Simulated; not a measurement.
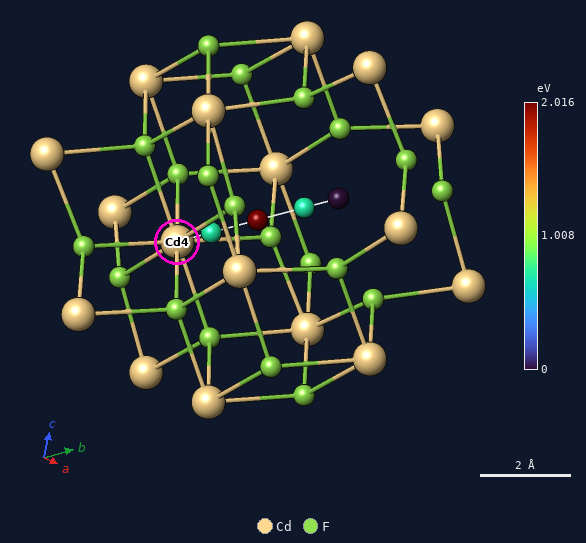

NEB run on a defect cell of composition Cd7F16 with a Cd vacancy (23 atoms in the cell). Images are numbered from 0 (start) to 4 (end). The start is drawn whole; smaller spheres mark the moving atoms (Cd) in the later images, joined by lines and coloured by the energy of the image relative to the start. A ball-and-stick model of the atoms within 4.9 Å of the middle of the path, seen slightly off an axis. The moving atom is ringed, with any periodic copies. Bonds to atoms that aren't drawn are left out.

Computed with an electronic-structure code, DFT, PAW plane waves, PBE. Settings: plane-wave cutoff 420 eV; k-point mesh 2 × 2 × 2; Fermi-Dirac smearing 0.1 eV; 3 movable images; climbing image; force threshold 0.05 eV/Å; iteration limit 40.

Q: What moves, how far, and at what cost in energy?

A: It is a vacancy jump: a nearby atom moves into the empty site and leaves its own site empty. A Cd atom travels furthest, 3.81 Å from end to end, along +b, on a straight line. At the highest image its nearest neighbour (F) is 1.99 Å away, against 2.29 Å at the start, and the surrounding atoms stand up to 0.55 Å off the mean of their end positions. The barrier is about 2.02 eV in both directions, with image 2 at the top; the ends have the same energy. The band is converged.

Limits of the set-up: the k-point mesh may be coarse for a cell with partly filled bands; the periodic images lie only 7.6 Å apart, so the values are limited by the cell's size.

The run took 4.7 min on 4 threads of Intel(R) Xeon(R) Platinum 8259CL CPU @ 2.50GHz (Skylake/Cascade Lake), on a shared host, peak memory 1.9 GiB.
